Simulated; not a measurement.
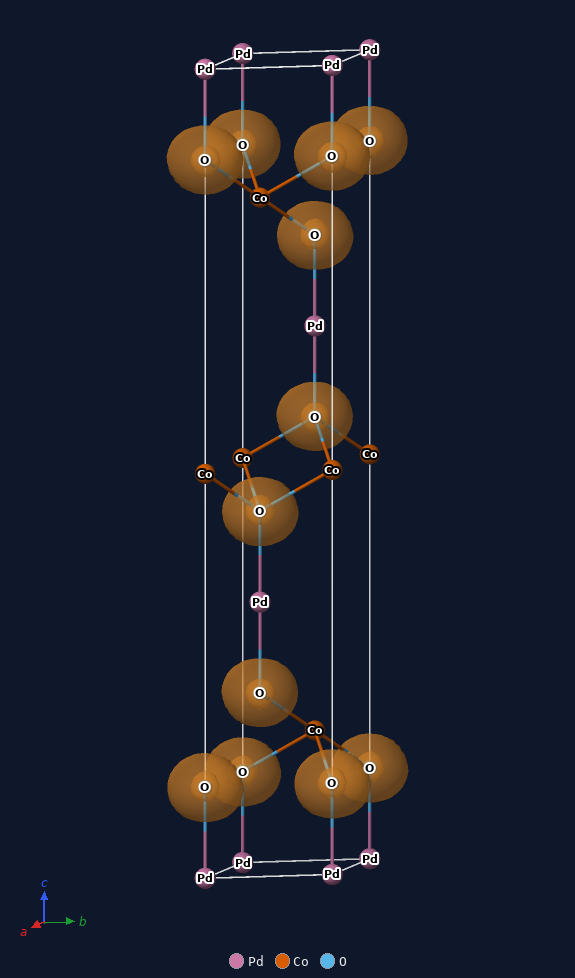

*CoPdO₂. Isosurface of the electron localisation function at 0.65 (orange), seen slightly off an axis. Core shells and regions of very low density are left out. Sticks mark near contacts.*

Space group R-3m; a cell that goes back to a database of computed crystals (as listed there, or changed since), not necessarily the ambient phase; not relaxed (largest force 0.4 eV/Å); computed pressure about −20 GPa in this cell; the program warned that a starting moment wasn't kept; spin-polarised, but the moments vanished.

Method: Kohn-Sham DFT of a periodic cell, PBEsol, built-in PAW.

In a PAW calculation such maps are meaningful between the atoms, not at the nuclei.

```xyz
12
Lattice="2.9195 0.0000 0.0000 -1.4598 2.5284 0.0000 0.0000 0.0000 18.2239" Properties=species:S:1:pos:R:3 pbc="T T T"
Pd    0.0000    0.0000    0.0000
Pd    1.4598    0.8428    6.0746
Pd    0.0000    1.6856   12.1493
Co    0.0000    1.6856    3.0374
Co    0.0000    0.0000    9.1119
Co    1.4598    0.8428   15.1865
O     0.0000    0.0000    2.0498
O     1.4598    0.8428    8.1244
O     0.0000    1.6856   14.1989
O     1.4598    0.8428    4.0249
O     0.0000    1.6856   10.0995
O     0.0000    0.0000   16.1740
```

Where are the electrons localised?

The ELF exceeds this value in six regions wrapped around O (the valence shell of each), counted in one cell of 12 atoms. Regions shared between cells count once. Profiles from the grid: Co–O (1.95 Å): the ELF peaks at about 0.85 in the valence shell of O, 0.7 Å from its nucleus, and is about 0.20 at the midpoint (no localised pair shows between them). Pd–O (2.05 Å): the ELF peaks at about 0.85 in the valence shell of O, 0.6 Å from its nucleus, and is about 0.15 at the midpoint: no localised pair shows between them.

Time and hardware: a run of the PBEsol single point behind this (4 atoms in its input) took 32 s (wall time) on one thread of Intel Xeon at 2.3 GHz, with a peak memory of 0.6 GiB. Launch command: `dft run input.yaml --threads 1 --pin off --max-ram 3584MiB --backend cpu --events-out ev --progress --plain --runs-dir out`. The host was shared, so the time is rough. The program was a development build.
